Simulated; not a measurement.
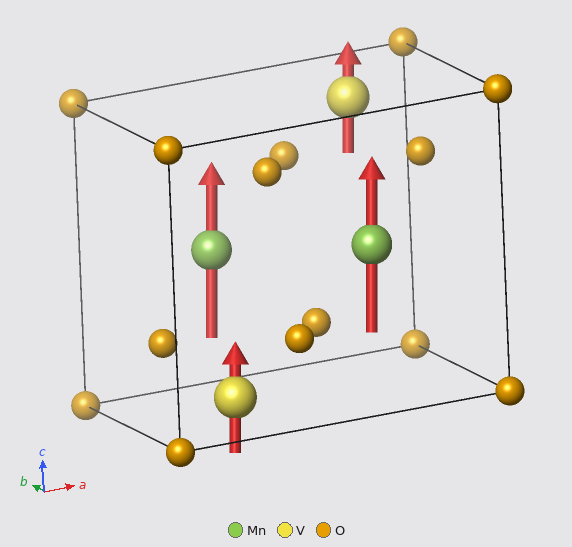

Drawn in the spheres-only manner and seen slightly off an axis. One simulation cell is framed, with atoms on its boundary repeated. Arrows are the site magnetic moments above 0.25 μB (those induced on non-metal atoms are left out); longer means larger, and red and blue are up and down (without spin-orbit coupling the axis itself is arbitrary).

This is the lowest state found for Mn$_{2}$V$_{2}$O$_{7}$. All computed values are from DFT, PAW plane waves, PBE+U. Settings: plane-wave cutoff 420 eV, k-points on a 4×4×4 grid, Methfessel-Paxton smearing of 0.071 eV, U_eff = 5.39 eV on V d, collinear spins.

What magnetic order is shown?

Answer. Ferromagnetic (within this cell). Site moments: 2 Mn +4.0 μB and 2 V +0.4 μB. The net spin moment of the whole cell is 10.0 μB, including what lies between the atoms and on sites without an arrow.

Where the cell comes from: a structure as deposited in the Crystallography Open Database, scaled to 103.0 % of the listed volume. No relaxation was applied. It was run through an electronic-structure code as a DFT input.

At this level of theory the cell isn't at rest (force components up to 1.6 eV/Å), so its distances can differ from those at equilibrium, the more so the softer the solid, and its magnetic state may change on relaxation.

Run time: the run behind this (11 atoms in its input) needed 86 s on 2 threads of Arm Neoverse V2, with a peak memory of 1.3 GiB. Launch command: `dft run input.yaml --threads 2 --pin off --max-ram 5120MiB --backend cpu --events-out ev --progress --plain --runs-dir out`. The host was shared, and the program was a development build.
